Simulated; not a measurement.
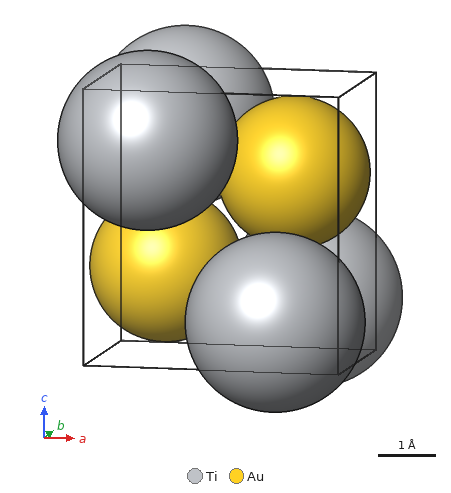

Space-filling representation of a periodic structure, projected slightly off an axis. The box is the conventional unit cell; atoms on or close to its faces, edges and corners are drawn wherever they repeat. Cell: a = 4.62 Å, b = 2.96 Å, c = 4.95 Å, α = 90.00°, β = 90.00°, γ = 90.00°.

Its origin is a structure listed in the Materials Project. Earlier steps of the study, as a rule a relaxation of our own, may have changed the cell and positions, so they can lie some per cent off the listed ones. The program was used for an electronic-structure calculation on it.

### Characterise what is shown.

Its composition is TiAu. Space group: Pmma (No. 51). Lattice: primitive orthorhombic. With Z = 2, the cell contains 2 Ti, 2 Au. The neighbours of Ti are eight Au and four Ti in an anticuboctahedral arrangement (about 2.8 to 2.9 Å to Au, 2.9 Å to Ti). Each Au atom is coordinated by eight Ti and four Au in an anticuboctahedral arrangement (about 2.8 to 2.9 Å to Ti, 2.9 to 3.0 Å to Au).

All computed values are from DFT PBEsol, scalar-relativistic, plane waves, PAW. Settings: a 420 eV plane-wave basis, a 10×14×8 grid in reciprocal space, Gaussian smearing of 0.1 eV, collinear spins.

### Which atoms carry magnetic moments in this run, and how do they order?

The state reached is ferromagnetic. Sizes: Ti 0.7 μB; net moment 1.7 μB in the run's cell of 4 atoms.

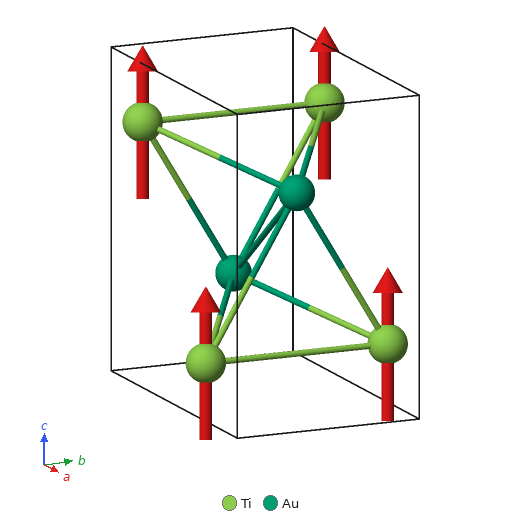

Site moments above 0.25 μB as arrows, small induced ones on non-metal atoms left out (red along the largest or up, blue against, purple across). The run's cell of 4 atoms is drawn.

### What is the band gap, if any?

No gap: in this calculation bands cross the Fermi level.

### Does the calculation find this structure at rest?

No. The largest force is 0.22 eV/Å, on Ti. The pressure is -4.8 GPa, so the cell would contract.

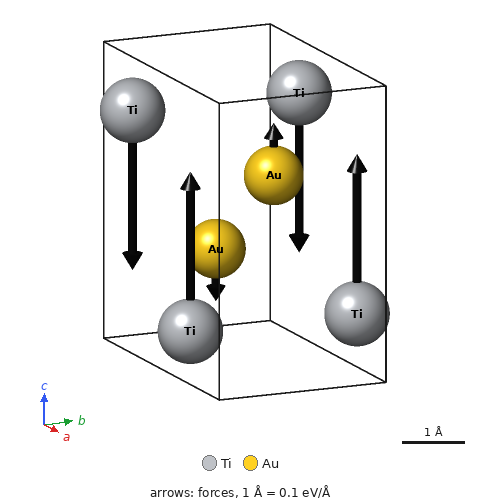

The forces as arrows. The run's cell of 4 atoms is drawn.

Time and hardware: the PBEsol single point behind this (4 atoms in its input) took 3.9 min (wall time) on one thread of Intel Xeon at 2.5 GHz (Skylake/Cascade Lake), with a peak memory of 1 GiB. Command: `dft run input.yaml --threads 1 --pin off --max-ram 2560MiB --backend cpu --events-out ev --progress --plain --runs-dir out`. The host was shared with other jobs. The program was a development build.
